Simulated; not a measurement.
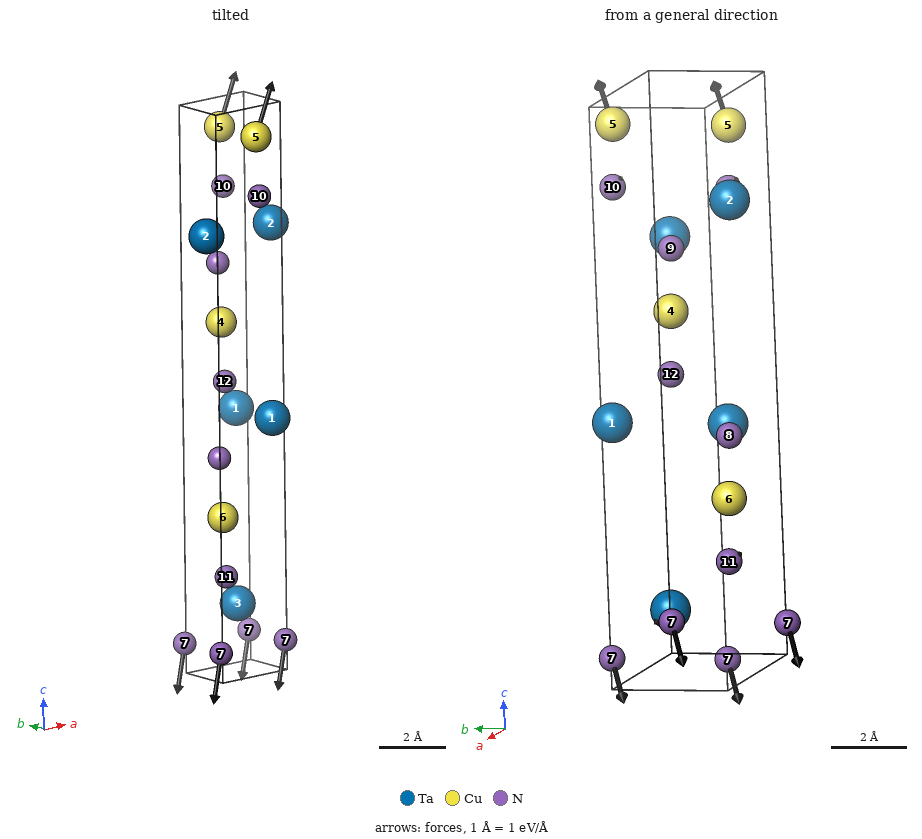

Spheres-only drawing of the structure, looking slightly off an axis and from a general direction. The edges of the simulation cell are marked. The arrows are the computed forces on the atoms.

System: TaCuN2. Run with DFT PBEsol, scalar-relativistic, plane waves, PAW and these settings: E_cut = 420 eV, a 12×12×2 k-point grid, Gaussian smearing of 0.03 eV, no spin polarisation.

Question: Would an optimiser stop at this geometry?

Answer: No. The atoms still feel forces of up to about 1.4 eV/Å, far above a usual threshold of 0.01 to 0.03 eV/Å.

The model was built from a measured structure from the Crystallography Open Database. The cell was then strained or its atoms displaced on purpose. It went into a calculation with the program.

The PBEsol single point behind this (12 atoms in its input) took 2 min on 2 threads of Arm Neoverse V1, with a peak memory of 1.3 GiB. The host was shared, so the time is rough. The program was a development build.
